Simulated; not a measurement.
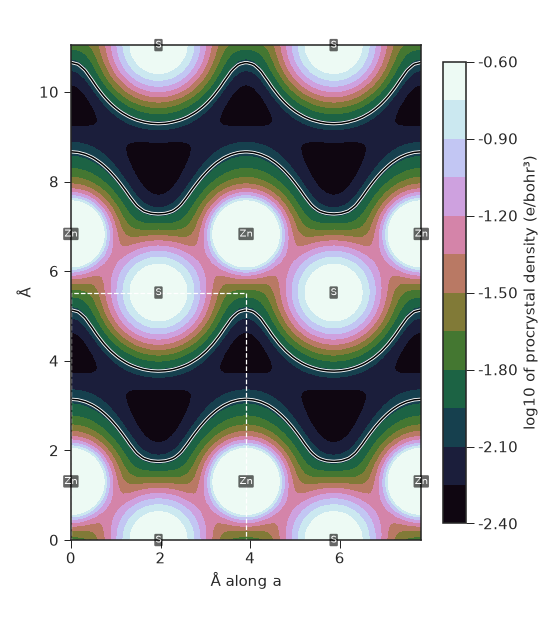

Procrystal electron density of Zn$_{2}$SeS (P-4m2, No. 115), computed on the section y = 0.500 (parallel to a and c; the dashed line is one cell). It is the sum of the densities of spherically averaged neutral Hartree-Fock atoms, not a self-consistent density. The black line is the 0.01 e/bohr³ contour that bounds the voids. The usual level for crystal voids is 0.002 e/bohr³; this crystal has almost no region below it, so a higher level is used, which marks the interstitial space of lowest density.

Origin of the cell: the input geometry of an electronic-structure calculation (not necessarily at equilibrium).

Space group P-4m2 (No. 115). a = 3.909 Å, b = 3.909 Å, c = 5.522 Å, α = 90.00°, β = 90.00°, γ = 90.00°
| atom | site | symmetry | x | y | z |
| --- | --- | --- | --- | --- | --- |
| Zn | 2g | 2mm. | 0.5000 | 0.0000 | 0.7631 |
| Se | 1d | -4m2 | 0.0000 | 0.0000 | 0.5000 |
| S | 1b | -4m2 | 0.5000 | 0.5000 | 0.0000 |

> What share of the cell is void by this measure?

The voids take about 23 % of the cell (20 Å³ of 84.4 Å³) and are bounded by about 51 Å² of surface per cell.

> What shape does the empty space take in three dimensions?

Where they connect, they form a three-dimensional network.

> How low does the density fall, and where?

To about 0.0042 e/bohr³ near 0.50, 0.50, 0.50 (fractional), 2.4 Å from the nearest nucleus.

> At what density do the voids first join through the crystal?

At about 0.006 e/bohr³, as a two-dimensional network in layers parallel to (001).

Run time: the LDA single point behind this (4 atoms in its input) took 7.5 s of wall time on one thread (processor not recorded). The program was a development build.
